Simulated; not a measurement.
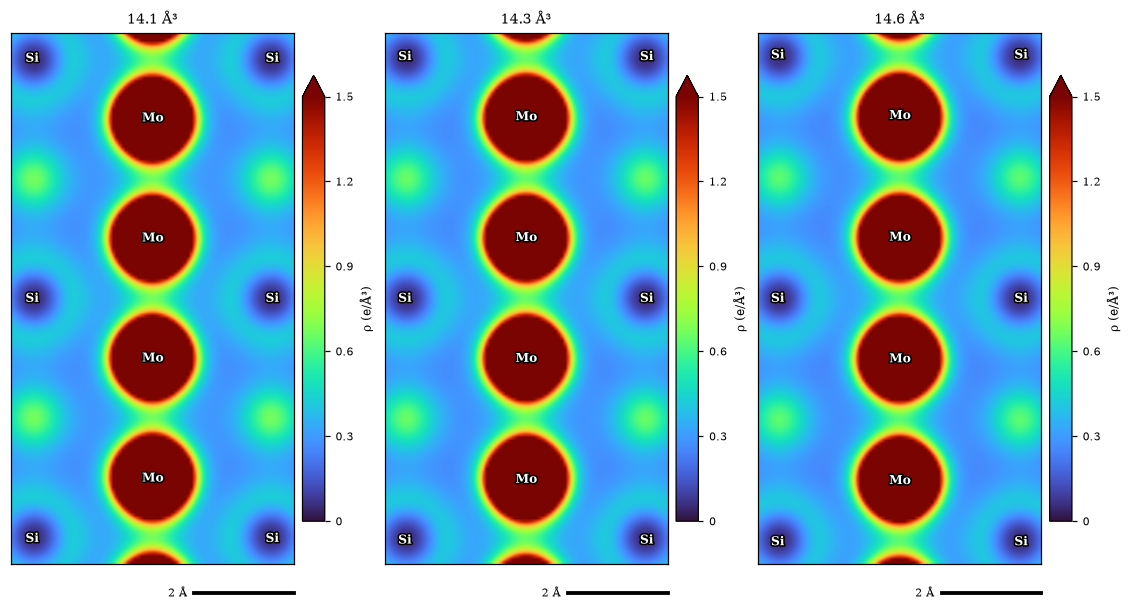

SiMo₃. The valence charge density (pseudo) of cells scaled evenly to different volumes (given per atom above each panel), on the (100) plane of each (indices in the axes of the cell below), at one length scale and on one colour scale.

Computed without spin polarisation.

Method: DFT, PBE, plane-wave PAW, default files, scalar-relativistic.

The largest cell:

```xyz
8
Lattice="4.9890 0.0000 0.0000 0.0000 4.9890 0.0000 0.0000 0.0000 4.9890" Properties=species:S:1:pos:R:3 pbc="T T T"
Si    0.0000    0.0000    0.0000
Si    2.4945    2.4945    2.4945
Mo    1.2472    0.0000    2.4945
Mo    2.4945    3.7417    0.0000
Mo    3.7417    0.0000    2.4945
Mo    2.4945    1.2472    0.0000
Mo    0.0000    2.4945    3.7417
Mo    0.0000    2.4945    1.2472
```

| volume (Å³/atom) | Mo–Mo contact in the plane (Å) | ρ at its midpoint (e/Å³) | pressure (GPa) | 
| --- | --- | --- | --- |
| 14.06 | 2.413 | 0.664 | 13.5 | 
| 14.35 | 2.430 | 0.647 | 7.5 | 
| 14.64 | 2.446 | 0.630 | 2.0 | 
| 15.23 | 2.479 | ? | ? | 
| 15.52 | 2.494 | 0.584 | −11.2 | 

Q: What values belong in the row with question marks?

A: Over the known rows ln ρ falls by 1.59 per Å of Mo–Mo distance (a least-squares line), which gives 0.598 e/Å³ at 2.479 Å; the calculation gives 0.599 e/Å³. For the pressure, a straight line in volume between the neighbouring rows gives −6.9 GPa; the calculation gives −7.3, lower because pressure rises ever faster on compression.

Cost: 5 timed runs behind this (inputs of 8 atoms) took 15 to 17 s of wall time each (median 16 s), on one thread of Intel Xeon 6975P-C (Granite Rapids). Launch command: `dft run input.yaml --threads 1 --pin off --max-ram 3072MiB --backend cpu --events-out ev --progress --plain --runs-dir out`. The hosts were shared with other jobs. The program was a development build.
